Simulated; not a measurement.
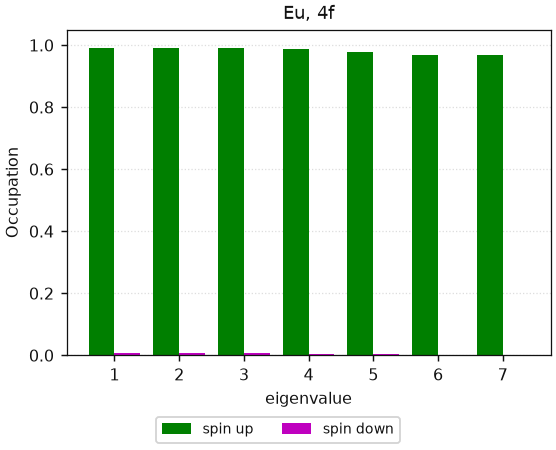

Eigenvalues of the local occupation matrix of the f shell (Löwdin-orthogonalised atomic projectors).

System: EuMg₂Sb₂, space group P-3m1 (No. 164), 20 atoms in the cell; a = 7.50 Å, b = 9.34 Å, c = 9.34 Å, α = 120.00°, β = 90.00°, γ = 90.00°.

Level of theory: DFT PBEsol, scalar-relativistic, plane waves, PAW, spin-polarised, 3×3×3 k mesh, 420 eV cutoff, Gaussian smearing of 0.05 eV.

Q: How many states of the shell are filled, counting eigenvalues over 0.6?

A: Counting eigenvalues over 0.6 as filled, Eu has 7 filled f states (f⁷), 7 up and 0 down; the eigenvalues sum to 6.9.

The run may have settled in a state above the lowest, so this need not be the ground state. Spin-orbit coupling is left out, which matters for Eu. Open shells can settle in several states, and this one need not be the lowest.

Time and hardware: the PBEsol single point behind this (20 atoms in its input) needed 32 s of wall time on 8 threads of Arm Neoverse V1, with a peak memory of 3.5 GiB. The host was shared, so the time is rough. The program was a development build.
